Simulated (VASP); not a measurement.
PtSeS

The calculation's input:

```
PREC = Accurate
ENCUT = 520
EDIFF = 1E-6
ISMEAR = -1
SIGMA = 0.02
LREAL = Auto
LASPH = T
NELM = 100
ALGO = Fast
ISIF = 2
LWAVE = F
LCHARG = T
GGA = PE
IVDW = 12
LELF = T
LVHAR = T
NBANDS = 81
```

Command:

```sh
cat potpaw_PBE.64/Pt/POTCAR potpaw_PBE.64/Se/POTCAR potpaw_PBE.64/S/POTCAR > POTCAR
mpirun -np 1 vasp_std > vasp.out
```

Below, planes, directions and counts refer to the conventional cell (a = 6.38 Å, b = 6.38 Å, c = 10.85 Å, α = 90.00°, β = 90.00°, γ = 120.00°).

Space group P1; a structure from a database of computed crystals, not necessarily the ambient phase; changed on purpose from its base cell (dynamics (nvt nose hoover) at 200 K, volume × 1.0, from the last frame before); not relaxed (largest force 0.8 eV/Å); computed pressure about −4 GPa in this cell.

Computed with Kohn-Sham DFT of a periodic cell, PBE with D3(BJ), VASP PAW PBE potentials, recommended (VASP 6.6.1).

What will maps of the valence pseudo-density and electron localisation function show?

Pt–S (2.41 Å): ρ at the midpoint is about 0.62 e/Å³; the ELF peaks at about 0.90 in the valence shell of S, 0.8 Å from its nucleus, and is about 0.55 at the midpoint.
Pt–Se (2.51 Å): ρ at the midpoint is about 0.56 e/Å³; the ELF is about 0.60 at the midpoint.
Pt–S (2.44 Å): ρ at the midpoint is about 0.58 e/Å³; the ELF peaks at about 0.90 in the valence shell of S, 0.8 Å from its nucleus, and is about 0.50 at the midpoint.
Pt–Se (2.51 Å): ρ is about 0.56 e/Å³ halfway; the ELF is about 0.60 at the midpoint.

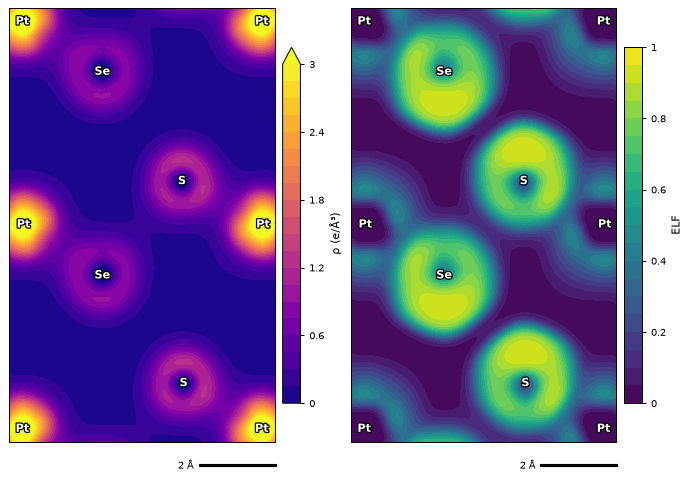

Computed valence pseudo-density and electron localisation function on the (100) plane of the conventional cell, in this order. 

The density is the valence pseudo-density of a PAW calculation; it isn't the true density close to the nuclei.

Run time: the PBE+D3(BJ) single point behind this (18 atoms in its input) took 7.3 min of wall time on one MPI rank of Intel Xeon Platinum 8375C (Ice Lake). The host was shared, so the time is rough.
